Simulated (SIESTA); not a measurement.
**Energy of NbRu₃ along an even scaling of the cell**

System: NbRu₃ (P-6m2, 4 atoms in the cell).
Method: Kohn-Sham DFT of a periodic cell, PBEsol, PseudoDojo 0.4 standard, converted to PSML, no spin polarisation (SIESTA 5.4.2).

The 7 runs differ only in the geometry, by an even scaling of the cell at fixed fractional positions. The structure derives from a Materials Project entry.

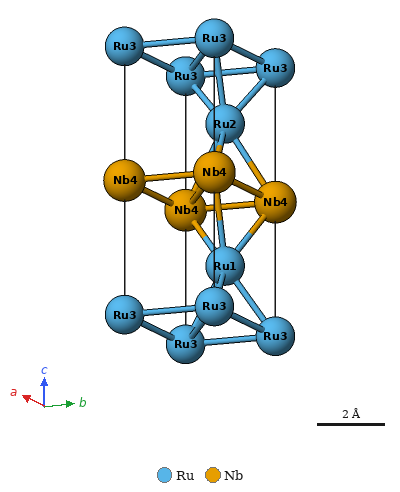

Figure 1. The structure of run 4 (ball-and-stick view of the cell of the calculation, seen at an oblique angle; atoms are numbered from 1 in the order of the input). An atom can appear more than once, as a periodic image.

**Input of run 4**
```
SystemName                      NbRu3
SystemLabel                     NbRu3
NumberOfSpecies                 2
NumberOfAtoms                   4
%block ChemicalSpeciesLabel
  1  44 Ru
  2  41 Nb
%endblock ChemicalSpeciesLabel

LatticeConstant                 1.0 Ang
%block LatticeVectors
     2.7750604702     0.0000000000     0.0000000000
    -1.3875302351     2.4032728643     0.0000000000
     0.0000000000     0.0000000000     9.0132670000
%endblock LatticeVectors
AtomicCoordinatesFormat         Fractional
%block AtomicCoordinatesAndAtomicSpecies
     0.3333333333     0.6666666667     0.2350940000  1  Ru
     0.3333333333     0.6666666667     0.7649060000  1  Ru
     0.0000000000     0.0000000000     0.0000000000  1  Ru
     0.0000000000     0.0000000000     0.5000000000  2  Nb
%endblock AtomicCoordinatesAndAtomicSpecies

%block kgrid.MonkhorstPack
   11   0   0  0.0
    0  11   0  0.0
    0   0   3  0.0
%endblock kgrid.MonkhorstPack
XC.Functional                   GGA
XC.Authors                      PBEsol
PAO.BasisSize                   DZP
PAO.EnergyShift                 0.003 Ry
Mesh.Cutoff                     800 Ry
OccupationFunction              FD
ElectronicTemperature           0.05 eV
MaxSCFIterations                120
SCF.MustConverge                false
SCF.Mixer.Method                Pulay
SCF.Mixer.Weight                0.25
SCF.Mixer.History               8
SCF.DM.Tolerance                5.0e-05
SCF.H.Tolerance                 1.0e-03 eV
WriteForces                     true
Charge.Mulliken                 end
%block PAO.Basis
  Ru 5
  n=4 0 2
    3.003 0.000
  n=5 0 2
    8.548 0.000
  n=4 1 2
    3.442 0.000
  n=5 1 1
    8.548
  n=4 2 2
    5.925 0.000
  Nb 5
  n=4 0 2
    3.366 0.000
  n=5 0 2
    9.113 0.000
  n=4 1 2
    3.905 0.000
  n=5 1 1
    9.113
  n=4 2 2
    7.312 0.000
%endblock PAO.Basis
```

Command:
```bash
siesta < NbRu3.fdf > NbRu3.out 2>&1
```

Run 3 differs from it as follows:
```diff
-     2.7750604702     0.0000000000     0.0000000000
-    -1.3875302351     2.4032728643     0.0000000000
-     0.0000000000     0.0000000000     9.0132670000
+     2.7564353421     0.0000000000     0.0000000000
+    -1.3782176710     2.3871430302     0.0000000000
+     0.0000000000     0.0000000000     8.9527734525
```

**Results, with one run withheld**

```csv
run,volume per atom (Å³),"free energy per atom, from the lowest run given (meV)",pressure (GPa)
1,14.126,9.68,8.53
2,14.427,0.00,2.02
3,14.727,?,?
4,15.028,14.10,−9.12
5,15.328,35.62,−13.73
6,15.629,65.27,−17.73
7,15.930,102.09,−21.44
```

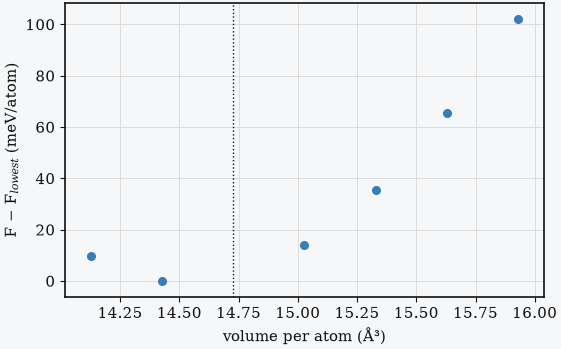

Figure 2. Free energy per atom of the runs given; the dotted line marks run 3.

What should run 3 give?

A cubic polynomial in V^(−2/3) (the Birch–Murnaghan form), fitted to the 6 runs given, misses them by at most 0.07 meV per atom. With x = V^(−2/3) − 0.16401 Å⁻², it reads F = 15.772 − 8197.2 x + 1.0141e+06 x² + 2.4864e+06 x³ (meV per atom). At run 3 it gives 1.88 meV per atom, and the run itself gives 1.88. The slope of the fit gives a pressure −dF/dV of −3.89 GPa there, and the run prints −3.87 GPa. The fit has its minimum at 14.523 Å³ per atom, where V d²F/dV² gives 289 GPa. Cell shape and fractional positions are held, so this is the stiffness under even scaling; the relaxed bulk modulus wasn't computed.

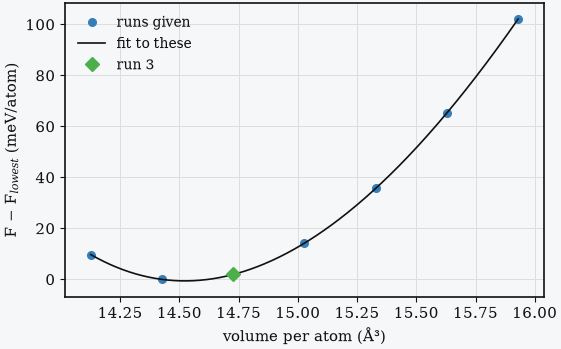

Figure 3. The fit and the withheld run.

**Some lines of the output (run 3)**
```
[...]
outcell: Cell volume (Ang**3)        :     58.9093
stepf: Fermi-Dirac step function
siesta: Etot    =     -9921.650612
siesta: FreeEng =     -9921.679585
        iscf     Eharris(eV)        E_KS(eV)     FreeEng(eV)     dDmax    Ef(eV) dHmax(eV)
siesta: E_KS(eV) =            -9939.3343
siesta: E_KS - E_eggbox =     -9939.3343
siesta: Etot    =     -9939.334301
siesta: FreeEng =     -9939.362575
siesta:         Fermi =      -5.382556
siesta: Cell volume =         58.909298 Ang**3
    Orbital volume contribution        =           6.038040 eV
```

Notes: Points of doubt noted for this run: mulliken charges of long orbitals. With a small basis of atomic orbitals these values can differ much from converged plane-wave results.

Run times: 7 timed runs behind this (PBEsol single point; inputs of 4 atoms) needed 2.8 to 4.7 min of wall time each (median 3.3 min), on one thread of Intel Xeon 6975P-C (Granite Rapids). Launch command of the longest: `siesta NbRu3.fdf > NbRu3.out 2>&1`. The hosts were shared with other jobs.
